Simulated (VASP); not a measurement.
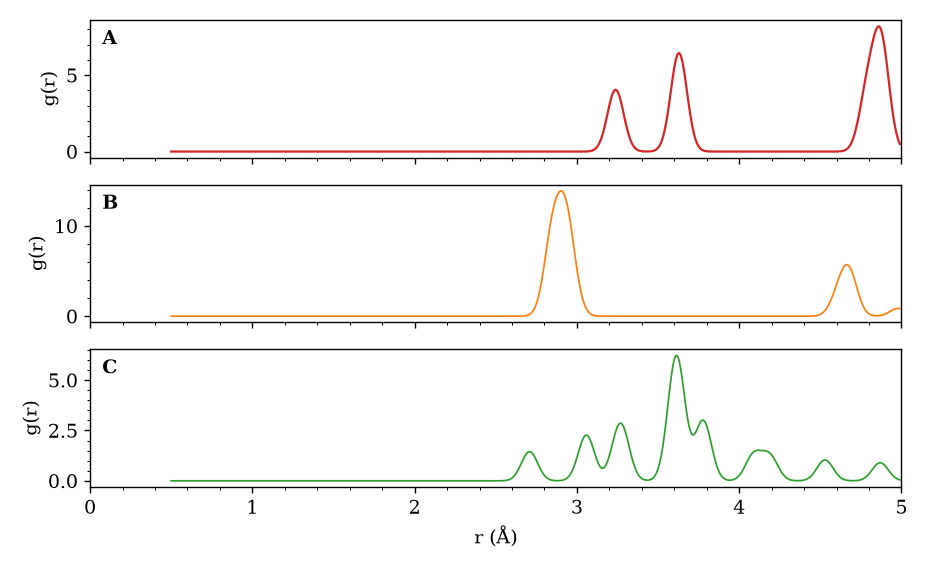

Calculated partial radial distribution functions of NbSb₂, each distance broadened by a Gaussian of σ = 0.05 Å. It is based on an entry of the Crystallography Open Database, as set up for an electronic-structure calculation.

```
Sb Nb
1.0
    10.23900    0.00000    0.00000
     0.00000    3.63190    0.00000
    -4.17531    0.00000    7.21149
Sb Nb
8 4
Direct
  0.90400 0.50000 0.60700
  0.09600 0.50000 0.39300
  0.35800 0.50000 0.97300
  0.64200 0.50000 0.02700
  0.40400 0.00000 0.60700
  0.59600 0.00000 0.39300
  0.85800 0.00000 0.97300
  0.14200 0.00000 0.02700
  0.15700 0.00000 0.69600
  0.84300 0.00000 0.30400
  0.65700 0.50000 0.69600
  0.34300 0.50000 0.30400
```

Q: The panels are unlabelled. Name the pair for each.

A: panel A is Nb–Nb (first distance 3.24 Å); panel B is Sb–Nb (first distance 2.84–2.85 Å); panel C is Sb–Sb (first distance 2.71 Å).

Q: Give the first two coordination shells of each pair (distances closer than 0.12 Å counted as one shell; neighbours averaged over all atoms of the first element).

A:
| pair | first shell (Å) | neighbours in it | second shell (Å) | neighbours in the second |
| --- | --- | --- | --- | --- |
| Nb–Nb | 3.24 | 1 Nb per Nb | 3.63 | 2 |
| Sb–Nb | 2.84–2.97 | 4 Nb per Sb | 4.61–4.69 | 3.5 |
| Sb–Sb | 2.71 | 0.5 Sb per Sb | 3.06 | 1 |

Time and hardware: the PBE single point behind this (6 atoms in its input) took 5.6 min of wall time on one MPI rank of AMD EPYC 9R14 (Zen 4). Launch command: `mpirun -np 1 vasp_std > vasp.out`. The host was shared with other jobs.
